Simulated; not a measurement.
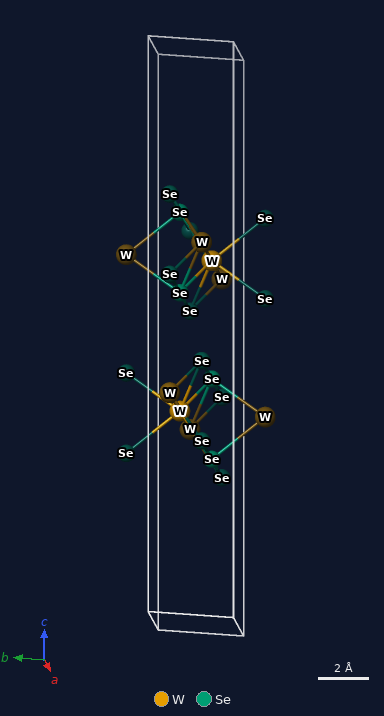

The figure gives a ball-and-stick picture of the atoms, viewed from a general direction. The parallelepiped is the simulation cell. Bonded atoms from the next cells complete the picture, in fainter colours. Cell: a = 2.780 Å, b = 3.541 Å, c = 23.983 Å, α = 90.00°, β = 90.00°, γ = 113.11°.

- The solid is WSe₂.
- The cell has 6 atoms, namely 2 W, 4 Se.
- With the bonds drawn, the coordination numbers are W 8 and Se 5. Some metal-metal contacts may not be counted.

Origin of the cell: a structure listed in the Materials Project. The cell was then strained or its atoms displaced on purpose. It went into a calculation with the program.

At this level of theory the cell isn't at rest (compressed, at 7 GPa and forces up to 1.4 eV/Å), so its distances can differ from those at equilibrium, the more so the softer the solid.

Run time: the PBEsol single point behind this (6 atoms in its input) took 38 s on one thread of Arm Neoverse V2, with a peak memory of 0.89 GiB. The host was shared with other jobs. The program was a development build.
